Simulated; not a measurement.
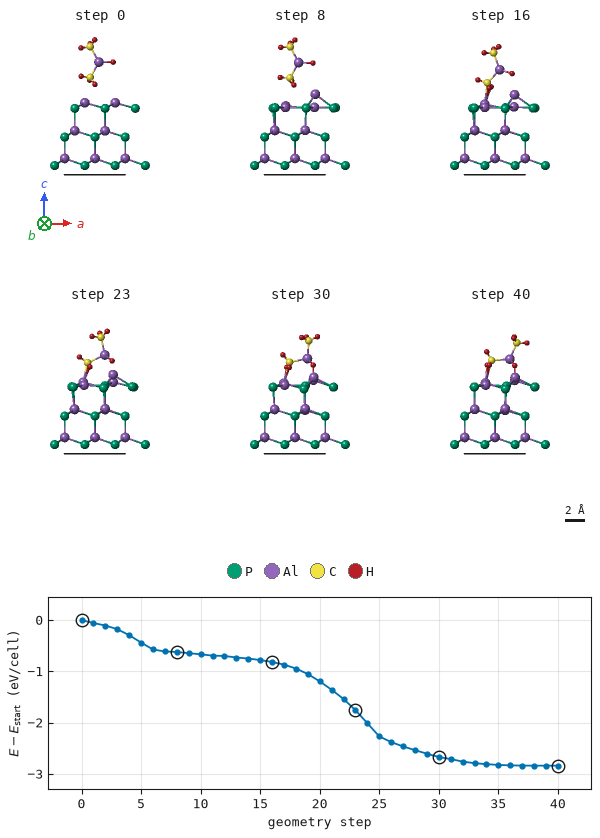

Frames of a constrained relaxation of a slab of composition Al$_{13}$P$_{12}$H$_{7}$C$_{2}$ (cut from the F-43m phase), marked on the history of the run. The picture is a ball-and-stick view of the cell of the calculation, outlined in the plane, without the vacuum (origin shifted), seen along the b axis.

Case: 1 AlMe2H a cell, inverted, over a hollow Al-P site. The slab is the (1 1 1) face of AlP with AlMe2H on it. 12 atoms are held fixed.

Theory: DFT PBE+D3(BJ), scalar-relativistic, plane waves, PAW.

The input:
```yaml
crystal:
  lattice:
    - [7.7102570176, 0.0, 0.0]
    - [-3.8551285088, 6.6772784469, 0.0]
    - [0.0, 0.0, 29.9900233045]
  atoms:
    - { symbol: P, position: [0.5, 0.0, 0.2667553779] }
    - { symbol: P, position: [0.5, 0.5, 0.2667553779] }
    - { symbol: P, position: [0.0, 0.0, 0.2667553779] }
    - { symbol: P, position: [0.0, 0.5, 0.2667553779] }
    - { symbol: Al, position: [0.1666666667, 0.8333333333, 0.2929949311] }
    - { symbol: Al, position: [0.1666666667, 0.3333333333, 0.2929949311] }
    - { symbol: Al, position: [0.6666666667, 0.8333333333, 0.2929949311] }
    - { symbol: Al, position: [0.6666666667, 0.3333333333, 0.2929949311] }
    - { symbol: P, position: [0.6666666667, 0.8333333333, 0.3717135907] }
    - { symbol: P, position: [0.6666666667, 0.3333333333, 0.3717135907] }
    - { symbol: P, position: [0.1666666667, 0.8333333333, 0.3717135907] }
    - { symbol: P, position: [0.1666666667, 0.3333333333, 0.3717135907] }
    - { symbol: Al, position: [0.3333333333, 0.6666666667, 0.3946949395] }
    - { symbol: Al, position: [0.3333333333, 0.1666666667, 0.3946949395] }
    - { symbol: Al, position: [0.8333333333, 0.6666666667, 0.3946949395] }
    - { symbol: Al, position: [0.8333333333, 0.1666666667, 0.3946949395] }
    - { symbol: P, position: [0.8333333333, 0.6666666667, 0.4773076556] }
    - { symbol: P, position: [0.8333333333, 0.1666666667, 0.4773076556] }
    - { symbol: P, position: [0.3333333333, 0.6666666667, 0.4773076556] }
    - { symbol: P, position: [0.3333333333, 0.1666666667, 0.4773076556] }
    - { symbol: Al, position: [0.5, 0.5, 0.4979120463] }
    - { symbol: Al, position: [0.5, 0.0, 0.4979120463] }
    - { symbol: Al, position: [0.0, 0.5, 0.4979120463] }
    - { symbol: Al, position: [0.0, 0.0, 0.4979120463] }
    - { symbol: Al, position: [0.7331800032, 0.9232686021, 0.647605161] }
    - { symbol: C, position: [0.5878663925, 0.868553197, 0.7042006489] }
    - { symbol: H, position: [0.5853549655, 1.0023387027, 0.7149375529] }
    - { symbol: H, position: [0.435071501, 0.7457165331, 0.6996057875] }
    - { symbol: H, position: [0.6633513128, 0.827405206, 0.7292456444] }
    - { symbol: C, position: [0.5878956674, 0.86857332, 0.5910063387] }
    - { symbol: H, position: [0.5800294244, 1.0003234826, 0.5809596643] }
    - { symbol: H, position: [0.6666666667, 0.8333333333, 0.5656012234] }
    - { symbol: H, position: [0.4370168041, 0.7417855655, 0.5952877625] }
    - { symbol: H, position: [0.9674409765, 1.0114837344, 0.647605161] }
basis:
  ecutwfc: 420
kpoints:
  mp_grid: { grid: [3, 3, 1] }
hamiltonian:
  xc: pbe
  dispersion: d3bj
scf:
  occupations: { method: gaussian, width: 0.05 }
output:
  forces: true
  eigenvalues: true
  write_density: true
  write_potential: true
  elf: true
  volumetric_format: npy
relax:
  adjacent_minimum: "off"
  f_tol: 0.04
  max_steps: 100
  constraints: [{ sites: [0, 1, 2, 3, 4, 5, 6, 7, 8, 9, 10, 11] }]
efield:
  axis: 3
  dipole_correction: true
  ramp_width: 0.04
```

Command:
```bash
dft run input.yaml --threads 2 --pin off --max-ram 5120MiB --backend cpu --events-out ev --progress --plain --runs-dir out
```

Question: Describe the path.

Answer: The energy falls by 2.839 eV per cell of the calculation in 40 geometry steps. The largest force component left free by the constraints goes from 0.59 to 0.013 eV/Å. The largest move is that of H29, 4.87 Å at 57° to the normal (−c side). Largest moves by element: H 4.87 Å, C 3.78 Å, Al 2.92 Å, P 0.21 Å. The cell stays as it was. Some distances before and after: Al24–H34 4.500 → 1.692 Å, Al22–H32 3.012 → 2.240 Å, Al22–C30 3.157 → 2.565 Å, Al22–H31 2.566 → 2.156 Å. New near contacts form: Al24–H34 (4.50 → 1.69 Å). Bond angles that change, for instance: C30–Al25–H34 120.0° → 97.7°, C26–Al25–H34 120.0° → 98.6°, Al16–P18–Al23 105.5° → 124.2°. Cost: 38 min on 2 threads of Arm Neoverse V2, with other jobs on the host, peak memory 2.1 GiB. From step 0 to 8: Al23 moves most (0.95 Å), energy −0.622 eV per cell of the calculation. From step 8 to 16: H34 moves most (1.21 Å), energy −0.195 eV per cell of the calculation. From step 16 to 23: H29 moves most (1.34 Å), energy −0.939 eV per cell of the calculation. From step 23 to 30: H29 moves most (1.30 Å), energy −0.914 eV per cell of the calculation. From step 30 to 40: H28 moves most (1.38 Å), energy −0.169 eV per cell of the calculation.

```tsv
step	E − E(0), meV/atom	largest force component, eV/Å
0	0.00	0.5854
1	-1.71	0.2432
2	-3.14	0.2691
3	-5.22	0.2839
4	-8.67	0.3263
5	-12.90	0.3916
6	-16.89	0.2301
7	-18.02	0.2589
8	-18.30	0.1874
9	-19.01	0.1078
10	-19.64	0.1674
12	-20.59	0.5112
13	-21.48	0.1534
15	-22.93	0.1620
16	-24.04	0.1225
18	-27.79	0.1466
19	-30.96	0.1815
21	-39.98	0.1829
23	-51.66	0.3525
24	-59.17	0.4210
26	-69.99	0.2569
27	-72.48	0.2168
29	-76.65	0.1609
31	-79.72	0.2673
32	-81.18	0.1751
34	-82.65	0.1729
35	-83.09	0.1620
37	-83.46	0.1199
38	-83.50	0.0466
40	-83.51	0.0130
```

Limits of the set-up: the periodic images lie only 7.7 Å apart, so the values are limited by the cell's size.
